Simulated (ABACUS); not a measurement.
# K$_{2}$Se: 7 runs along one coordinate

System: K$_{2}$Se (Fm-3m, 3 atoms in the cell).
Method: Kohn-Sham DFT of a periodic cell, PBEsol, PseudoDojo NC SR 0.4.1 PBEsol standard, no spin polarisation (ABACUS 3.10.1).

The 7 runs differ only in the geometry, by an even scaling of the cell at fixed fractional positions. The structure derives from an entry of the Crystallography Open Database.

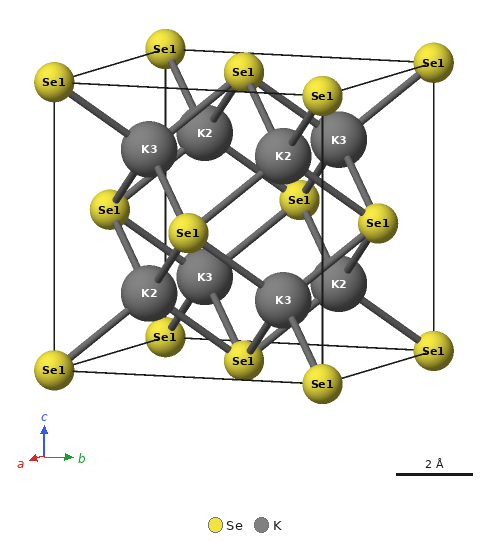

Figure 1. The structure of run 4 (ball-and-stick view of the cell 4 times as large as that of the calculation, set on its symmetry axes, seen slightly off an axis; atoms are numbered from 1 in the order of the input). An atom can appear more than once, as a periodic image.

**The input of run 4**
```
INPUT_PARAMETERS
suffix              K2Se
calculation         scf
basis_type          pw
pseudo_dir          ./
symmetry            1
dft_functional      pbesol
ecutwfc             87
pseudo_rcut         7
nspin               1
nbands              21
ks_solver           dav
smearing_method     fd
smearing_sigma      0.00367493
scf_thr             1e-08
scf_nmax            100
mixing_type         broyden
mixing_beta         0.7
cal_force           1
cal_stress          1
kpar                4
```

**File STRU of run 4**
```
ATOMIC_SPECIES
Se 78.9710 Se.upf
K 39.0983 K.upf

LATTICE_CONSTANT
1.8897261246

LATTICE_VECTORS
0.0000000000 3.8380000000 3.8380000000
3.8380000000 0.0000000000 3.8380000000
3.8380000000 3.8380000000 0.0000000000

ATOMIC_POSITIONS
Direct

Se
0.0
1
0.0000000000 0.0000000000 0.0000000000 1 1 1

K
0.0
2
0.7500000000 0.7500000000 0.7500000000 1 1 1
0.2500000000 0.2500000000 0.2500000000 1 1 1
```

**File KPT of run 4**
```
K_POINTS
0
Gamma
6 6 6 0 0 0
```

Command:
```bash
OMP_NUM_THREADS=1 mpirun -np 4 abacus > log
```

Run 3 differs from it as follows:
```diff
-0.0000000000 3.8380000000 3.8380000000
-3.8380000000 0.0000000000 3.8380000000
-3.8380000000 3.8380000000 0.0000000000
+0.0000000000 3.8122408346 3.8122408346
+3.8122408346 0.0000000000 3.8122408346
+3.8122408346 3.8122408346 0.0000000000
```

**Results, with one run withheld**

| run | volume per atom (Å³) | free energy per atom, from the lowest run given (meV) | pressure (GPa) | gap on the mesh (eV) |
| --- | --- | --- | --- | --- |
| 1 | 35.428 | 2.20 | 0.68 | 2.19 |
| 2 | 36.182 | 0.00 | 0.27 | 2.14 |
| 3 | 36.936 | ? | ? | ? |
| 4 | 37.690 | 0.87 | −0.42 | 2.06 |
| 5 | 38.444 | 3.58 | −0.72 | 2.02 |
| 6 | 39.197 | 7.60 | −0.98 | 1.98 |
| 7 | 39.951 | 12.78 | −1.21 | 1.94 |

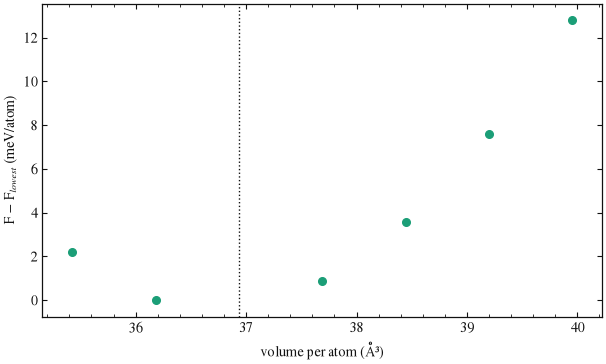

Figure 2. Free energy per atom of the runs given; the dotted line marks run 3.

Estimate the energy of run 3 from the others.

A cubic polynomial in V^(−2/3) (the Birch–Murnaghan form), fitted to the 6 runs given, misses them by under 0.01 meV per atom. With x = V^(−2/3) − 0.08885 Å⁻², it reads F = 1.0593 − 1809.7 x + 5.4139e+05 x² + 1.2739e+06 x³ (meV per atom). At run 3 it gives −0.38 meV per atom, and the run itself gives −0.38. The slope of the fit gives a pressure −dF/dV of −0.10 GPa there, and the run prints −0.10 GPa. The fit has its minimum at 36.723 Å³ per atom, where V d²F/dV² gives 17.4 GPa: the bulk modulus at this level, since symmetry fixes the shape and the positions. The gap on the mesh goes, without turning, from 2.19 eV in run 1 to 1.94 eV in run 7; run 3 has 2.10 eV. These are gaps of this functional on this mesh, which can miss the band edges; they aren't the measured gap.

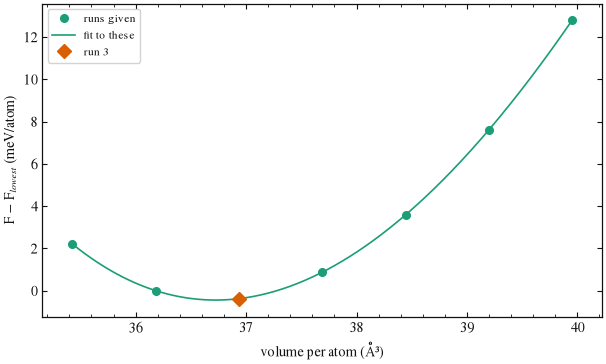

Figure 3. The fit and the withheld run.

**Some lines of the output (run 3)**
```
[...]
 E_Fermi        0.3098845631         4.2161957802
 E_Fermi        0.2982996901         4.0585754965
 E_Fermi        0.3045970539         4.1442555266
 E_Fermi        0.3055917651         4.1577892675
 E_Fermi        0.3074265204         4.1827523942
 E_Fermi        0.3073538937         4.1817642572
 E_Fermi        0.3075557335         4.1845104288
 E_Fermi        0.3075570870         4.1845288430
 E_KS(sigma->0) -362.4464112207      -4931.3364122533
 E_Fermi        0.3075626663         4.1846047535
 final etot is -4931.3364123 eV
 EFERMI = 4.1846047535 eV
 TOTAL-PRESSURE: -0.970598 KBAR
 !FINAL_ETOT_IS -4931.3364122533967020 eV
```

Cost: 7 timed runs behind this (PBEsol equation of state; inputs of 3 atoms) needed 9.7 to 16 s of wall time each (median 14 s), on 4 MPI ranks of AMD EPYC 9R45 (Zen 5). The hosts were shared with other jobs.
